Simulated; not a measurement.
Consider C.

Input file:

```
crystal:
  lattice:
    - [1.22804797, -2.12706182, 0.0]
    - [1.22804797, 2.12706182, 0.0]
    - [0.0, 0.0, 7.17326776]
  atoms:
    - { symbol: C, position: [0.08337946, 0.91662054, 0.7531376] }
    - { symbol: C, position: [0.58337946, 0.41662054, 0.2468624] }
    - { symbol: C, position: [0.91662054, 0.08337946, 0.2468624] }
    - { symbol: C, position: [0.41662054, 0.58337946, 0.7531376] }
basis:
  ecutwfc: 500
kpoints:
  mp_grid: { grid: [30, 30, 8] }
hamiltonian:
  xc: r2scan
scf:
  occupations: { method: gaussian, width: 0.1 }
output:
  forces: true
  stress: true
  eigenvalues: true
  write_density: true
  write_potential: true
  elf: true
  volumetric_format: npy
```

Command:

```sh
dft run input.yaml --threads 1 --pin off --max-ram 2560MiB --backend cpu --events-out ev --progress --plain --runs-dir out
```

Below, planes, directions and counts refer to the conventional cell (a = 2.46 Å, b = 4.25 Å, c = 7.17 Å, α = 90.00°, β = 90.00°, γ = 90.00°).

Space group Cmme; a cell that goes back to a database of computed crystals (as listed there, or changed since), not necessarily the ambient phase.

The calculation used DFT r2SCAN, scalar-relativistic, plane waves, PAW.

What will maps of the valence pseudo-density and electron localisation function show?

C–C (1.42 Å): ρ is about 2.1 e/Å³ halfway; the ELF peaks at about 0.95 between the atoms, as expected for localised, covalent bonding.

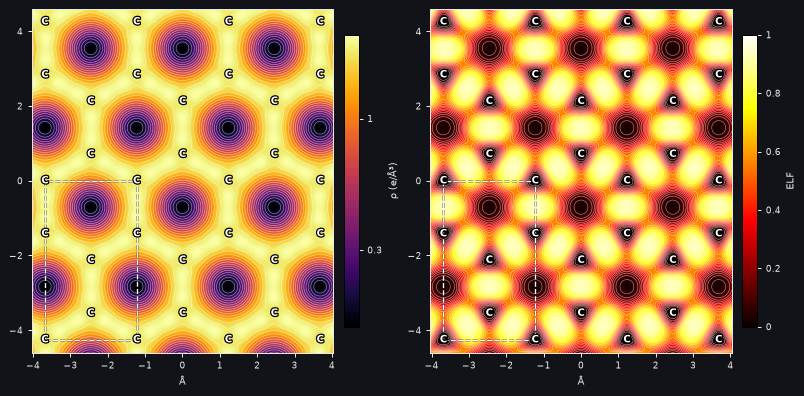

Computed valence pseudo-density and electron localisation function on the (001) plane of the conventional cell, in this order. 

The r2SCAN single point behind this (4 atoms in its input) needed 25 s of wall time on one thread of AMD EPYC 9R45 (Zen 5), with a peak memory of 0.95 GiB. The host was shared, and the program was a development build.
